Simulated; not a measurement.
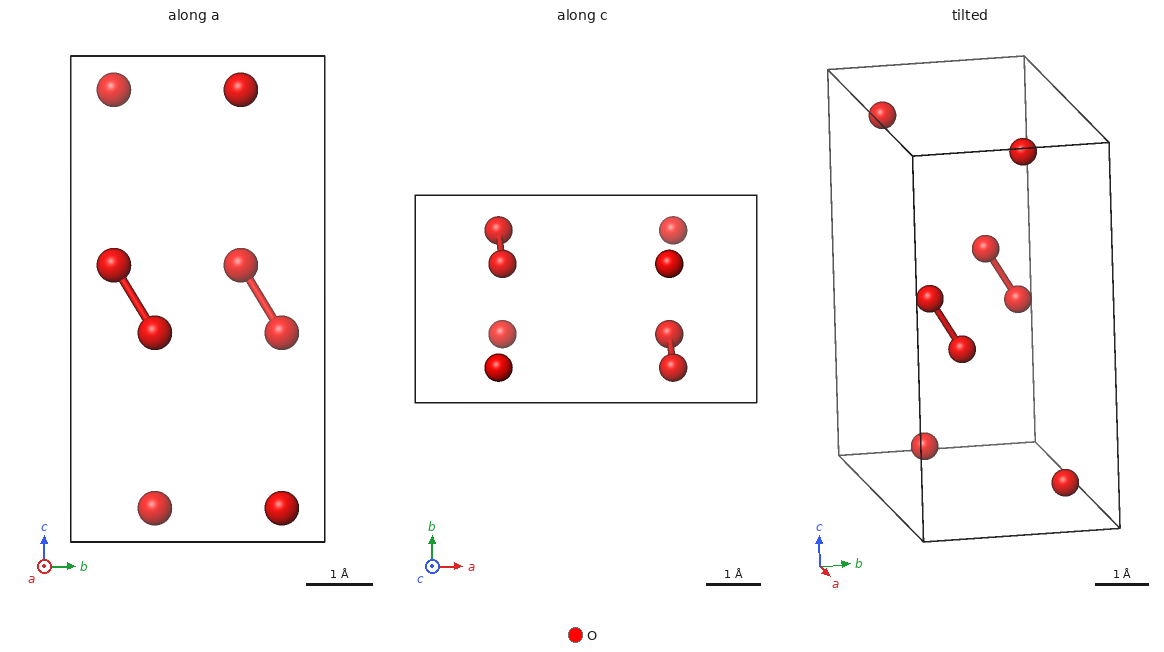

We look at a ball-and-stick model of the crystal along the a axis, along the c axis and slightly off an axis. The conventional unit cell is outlined; an atom on or near a face, edge or corner is repeated at each equivalent position.

Cell dimensions are a = 6.429 Å, b = 3.884 Å, c = 7.480 Å, α = 90.00°, β = 96.42°, γ = 90.00°.

**How many atoms count towards one cell?**

8 (oxygen), counting shared atoms by their share.

**State the space group and its number.**

C2/c (No. 15), with O on 8f.

**What is O bonded to?**

Each O has one O at about 1.2 Å.

**What kind of network do the bonds form?**

The bonds build separate O2 groups.

Origin of the cell: a measured structure from the Crystallography Open Database, with elements exchanged, so it need not be a known form of the compound. The geometry comes from a coarse first relaxation with DFT PBEsol, scalar-relativistic, plane waves, PAW.

Cost: the PBEsol cell relaxation behind this (4 atoms in its input) took 78 s of wall time on one thread of Arm Neoverse V2, with a peak memory of 0.41 GiB. The host was shared, and the program was a development build.
